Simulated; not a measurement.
## Electronic structure of BaZrS3 in real space

The calculation's input:

```
crystal:
  lattice:
    - [7.061, 0.0, 0.0]
    - [0.0, 9.977, 0.0]
    - [0.0, 0.0, 7.014]
  atoms:
    - { symbol: Ba, position: [0.04302725, 0.25, 0.00875008] }
    - { symbol: Ba, position: [0.45697275, 0.75, 0.50875008] }
    - { symbol: Ba, position: [0.54302725, 0.25, 0.49124992] }
    - { symbol: Ba, position: [0.95697275, 0.75, 0.99124992] }
    - { symbol: Zr, position: [0.0, 0.0, 0.5] }
    - { symbol: Zr, position: [0.5, 0.0, 0.0] }
    - { symbol: Zr, position: [0.5, 0.5, 0.0] }
    - { symbol: Zr, position: [0.0, 0.5, 0.5] }
    - { symbol: S, position: [0.99415816, 0.25, 0.56089726] }
    - { symbol: S, position: [0.50584184, 0.75, 0.06089726] }
    - { symbol: S, position: [0.49415816, 0.25, 0.93910274] }
    - { symbol: S, position: [0.00584184, 0.75, 0.43910274] }
    - { symbol: S, position: [0.21325579, 0.96817857, 0.78661805] }
    - { symbol: S, position: [0.28674421, 0.03182143, 0.28661805] }
    - { symbol: S, position: [0.71325579, 0.53182143, 0.71338195] }
    - { symbol: S, position: [0.78674421, 0.46817857, 0.21338195] }
    - { symbol: S, position: [0.78674421, 0.03182143, 0.21338195] }
    - { symbol: S, position: [0.71325579, 0.96817857, 0.71338195] }
    - { symbol: S, position: [0.28674421, 0.46817857, 0.28661805] }
    - { symbol: S, position: [0.21325579, 0.53182143, 0.78661805] }
scf:
  occupations: { method: fixed }
output:
  forces: true
  stress: true
  eigenvalues: true
  write_density: true
  write_potential: true
  elf: true
  volumetric_format: npy
kpoints:
  mp_grid: { grid: [4, 4, 4] }
hamiltonian:
  xc: pbesol
relax:
  f_tol: 0.005
  max_steps: 60
```

Command:

```sh
dft run input.yaml --threads 8 --pin off --max-ram 32768MiB --backend cpu --events-out ev --progress --plain --runs-dir out
```

Below, planes, directions and counts refer to the conventional cell (a = 7.06 Å, b = 9.98 Å, c = 7.01 Å, α = 90.00°, β = 90.00°, γ = 90.00°).

The fields are those of the relaxed geometry.

Space group Pnma; a cell that goes back to a database of computed crystals (as listed there, or changed since), not necessarily the ambient phase.

Theory: DFT PBEsol, scalar-relativistic, plane waves, PAW.

Core electrons are frozen (PAW), and the valence fields are smoothed inside the atomic spheres.

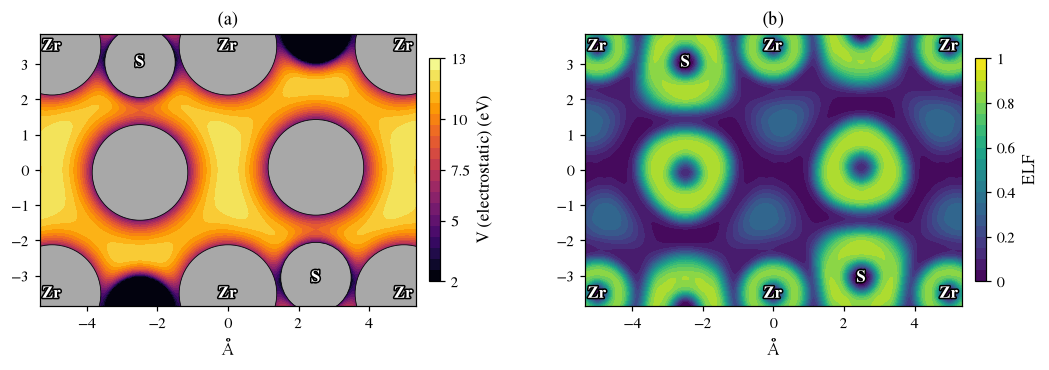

Figure 1. (a) electrostatic potential (local pseudopotential plus Hartree) felt by an electron; (b) electron localisation function on the (100) plane of the conventional cell. Grey discs cover the atomic cores in the potential map.

Question: Describe what can be read from this map.

Answer: The section cuts through Zr and S sites.
Atoms just off the plane (Ba, 0.4 Å away) can leave unmarked features too.
Zr–S (2.54 Å): the ELF peaks at about 0.85 in the valence shell of S, 0.9 Å from its nucleus, and is about 0.35 at the midpoint.
The features right at Zr lie inside the PAW spheres, where the map follows smoothed inner orbitals and isn't to be read closely.
Outside the cores the potential energy rises away from the atoms and is highest about 1.7 Å from the nearest atoms; its zero is arbitrary.

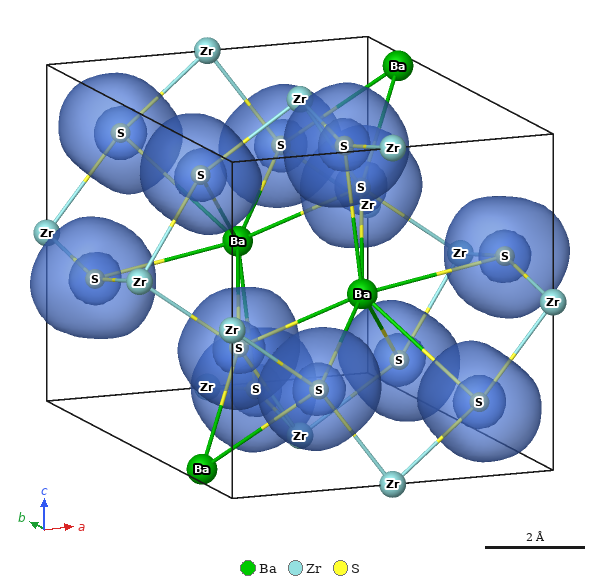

Figure 2. Isosurface of the electron localisation function at 0.7 (blue), seen slightly off an axis. Core shells and regions of very low density are left out. Sticks mark near contacts.

Question: Where are the electrons localised?

Answer: At this value the surface marks out twelve regions wrapped around S (the valence shell of each), counted in one cell of 20 atoms. Regions shared between cells count once. Profiles from the grid: Ba–S (3.15 Å): the ELF peaks at about 0.90 in the valence shell of S, 0.9 Å from its nucleus, and drops to about 0.15 between the two atoms (a closed-shell, largely ionic contact).

Question: Does the calculation give a band gap?

Answer: It is gapped, with a Kohn–Sham gap of 0.92 eV on the k-point mesh (the band edges may lie off the mesh, which would make the gap smaller).

Cost: the PBEsol relaxation behind this (20 atoms in its input) needed 82 s on 8 threads of Intel Xeon Platinum 8259CL (Skylake/Cascade Lake), with a peak memory of 3 GiB. The host was shared, so the time is rough. The program was a development build.
